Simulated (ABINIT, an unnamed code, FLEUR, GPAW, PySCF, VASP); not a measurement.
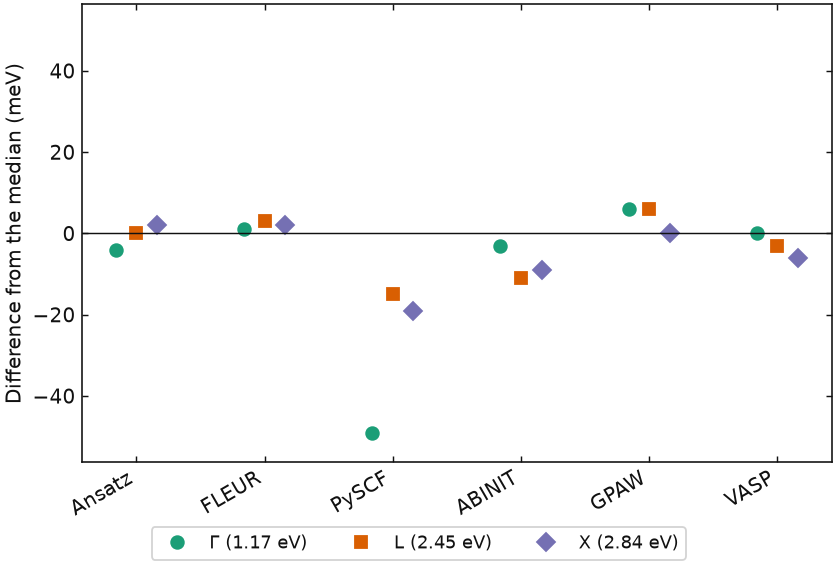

Lowest conduction level at each named k point, counted from the valence-band top at Γ, for zincblende ZnSe, space group F-43m (No. 216), 2 atoms in the primitive cell; cubic a = 5.668 Å. Six programs ran PBEsol (no spin polarisation, no spin-orbit coupling) on the same cell and 8×8×8 k mesh. The plot shows each result less the median of the plane-wave and all-electron runs, which the legend gives.

**How well do the programs agree?**

The plane-wave and all-electron programs (unnamed code, FLEUR, GPAW, VASP and ABINIT) agree within 17 meV at these points; their potentials differ as well, also in the shells treated as valence. PySCF departs by up to −49 meV (at Γ).

| program | kind | valence electrons | Γ (eV) | L (eV) | X (eV) |
| --- | --- | --- | --- | --- | --- |
| unnamed code | plane waves | 28 | 1.167 | 2.449 | 2.847 |
| FLEUR | all-electron | – | 1.172 | 2.452 | 2.847 |
| PySCF | local basis | 18 | 1.122 | 2.434 | 2.826 |
| ABINIT | plane waves | 18 | 1.168 | 2.438 | 2.836 |
| GPAW | plane waves | 18 | 1.177 | 2.455 | 2.845 |
| VASP | plane waves | 18 | 1.171 | 2.446 | 2.839 |

Settings. Unnamed-code PAW, 420 eV cutoff, Fermi-Dirac smearing of 0.05 eV (unnamed code). all-electron, Fermi-Dirac smearing of 0.05 eV (FLEUR). DZVP-MOLOPT-SR/GTH-PBE (potentials made for PBE), 8×8×8 k mesh in the self-consistent step, Fermi-Dirac smearing of 0.05 eV (PySCF 2.14.0). JTH PAW PBE v2.0, 544 eV cutoff, Fermi-Dirac smearing of 0.05 eV (ABINIT 10.8.3 (patched build)). PAW data sets generated in the run's folder for this functional, 600 eV cutoff, Fermi-Dirac smearing of 0.05 eV (GPAW 26.7.0). VASP PAW PBE potentials, release 64 (Se, Zn), 520 eV cutoff, Fermi-Dirac smearing of 0.05 eV (VASP 6.6.1).

Spin-orbit coupling is left out, which matters for Se. LDA, GGA and most meta-GGA functionals understate gaps. The unnamed code, VASP and ABINIT: the PAW data sets were made with another functional. PySCF: the potentials were made for another functional. PySCF: the basis of atomic orbitals isn't converged, which shifts gaps and empty levels.

Run times:

|  | unnamed code | FLEUR | GPAW | VASP | ABINIT | PySCF |
| --- | --- | --- | --- | --- | --- | --- |
| wall time | 5.9 s | – | – | – | – | – |
| run on | 2 threads | 1 thread | 1 thread | 1 core | 1 thread | 4 threads |
| processor | Intel Xeon at 2.7 GHz | Intel Xeon Platinum 8375C (Ice Lake) | Arm Neoverse V2 | AMD EPYC 7R43 (Zen 3) | Arm Neoverse V2 | Intel Xeon at 2.5 GHz (Skylake/Cascade Lake) |
| launch command | `dft run input.yaml --threads 2 --pin off --max-ram 5632MiB --backend cpu --events-out ev --progress --plain --runs-dir out` | `inpgen -f crystal.txt -profile fastHighL; fleur_MPI -warn_only` | `gpaw-setup -f PBEsol Se Zn; OMP_NUM_THREADS=1 python run.py` | `mpirun -np 1 vasp_std > vasp.out` | `abinit run.abi > log 2>&1` | `OMP_NUM_THREADS=4 python -u run.py > log` |

Each time is that of a single run on a shared host, so it is rough. A time includes anything else that the run computed. The unnamed code was a development build.
